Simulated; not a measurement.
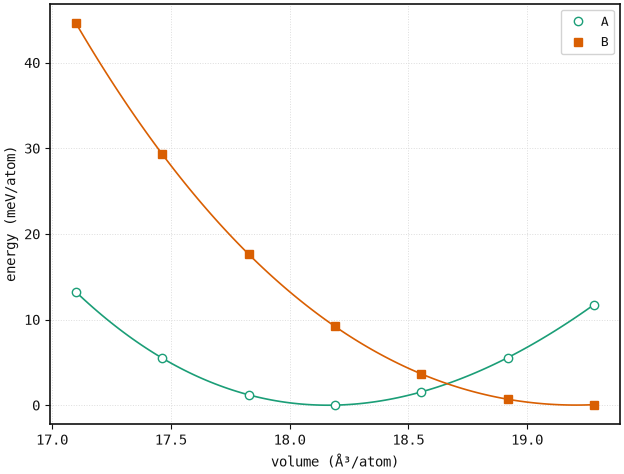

The figure compares two calculations of the energy against volume, each curve from its own zero. The first is for Ga, space group P2_1/m (No. 11).

The cell holds 2 atoms.

How it was computed, with an electronic-structure code: plane-wave DFT, no spin polarisation; energies at scaled volumes of the given cell, shape and fractions fixed, counted from the fit's minimum, third-order Birch-Murnaghan fit. Level: PBE.

- k mesh: 10×8×7
- occupations: Fermi–Dirac
- smearing width: 0.05 eV
- potentials: built-in PAW
- wave cutoff: 420 eV
- density cutoff: 1680 eV

In the second, the level changes from PBE to r2SCAN. The second calculation uses wave cutoff 500.0 eV.

> Which of A and B is the second calculation, and what did the change do?

A. The equilibrium volume falls from 19.21 to 18.16 Å³/atom (−5.5 %) and the bulk modulus rises from 49.4 to 61.0 GPa (+23 %).

For PBE, limits of the calculation: the fit and the printed pressures may not fully agree, or the minimum may lie near the end of the range; the atomic fractions, and in a volume scan the shape, are frozen while scaling, which makes layered, chain and framework solids too stiff.

For r2SCAN, limits of the calculation: the atomic fractions, and in a volume scan the shape, are frozen while scaling, which makes layered, chain and framework solids too stiff.

V0 and the bulk modulus come from third-order Birch–Murnaghan fits.

Wall times with 2 atoms in the input: PBE single point (7 runs), 1.1 to 2.1 s each; r2SCAN single point (7 runs), 2.2 to 3.7 s each; PBE equation of state, 9.3 s; r2SCAN equation of state, 21 s. They ran on 2 threads of AMD EPYC 9R45 (Zen 5). Each time covers all that its run computed. The hosts were shared, and the program was a development build.
